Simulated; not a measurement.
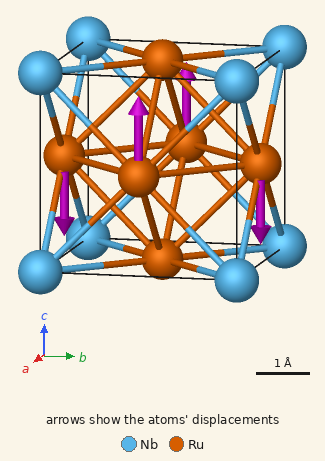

Phonons of crystalline NbRu3 relaxed at 6 GPa, space group Pm-3m (No. 221), at the zone centre. The optical levels lie at 154 (×3), 172 (×3), 223 (×3) cm⁻¹. One mode is drawn. The purple arrows are the displacements of the atoms (eigenvector over the root of the mass), of arbitrary overall length and sign. Style: ball-and-stick. Shown: the cell of the calculation, slightly off an axis.

All numbers below come from DFT PBEsol, scalar-relativistic, plane waves, PAW. Settings: plane-wave cutoff 420 eV; k-point mesh 12 × 12 × 12; occupations fermi dirac; smearing width 0.15 eV; target pressure 6 GPa; no spin polarisation.

The frequencies depend somewhat on the k-mesh and the smearing.

Which of these frequencies is the drawn mode's?

The level at 172 cm⁻¹. This is the T₂u mode (triply degenerate; one member of the set is drawn), optical level 2 of 3, counted from below, silent by symmetry (neither infrared- nor Raman-active). The Nb atoms stay at rest; atoms of one kind move against one another, with no net shift of their sublattice.

A run of the PBEsol phonon calculation behind this needed 5.7 min (wall time) on one thread of Arm Neoverse V1, with a peak memory of 2.1 GiB. The command was `dft run input.yaml --threads 1 --pin off --max-ram 3072MiB --backend cpu --events-out ev --progress --plain --runs-dir out`. The host was shared, and the program was a development build.
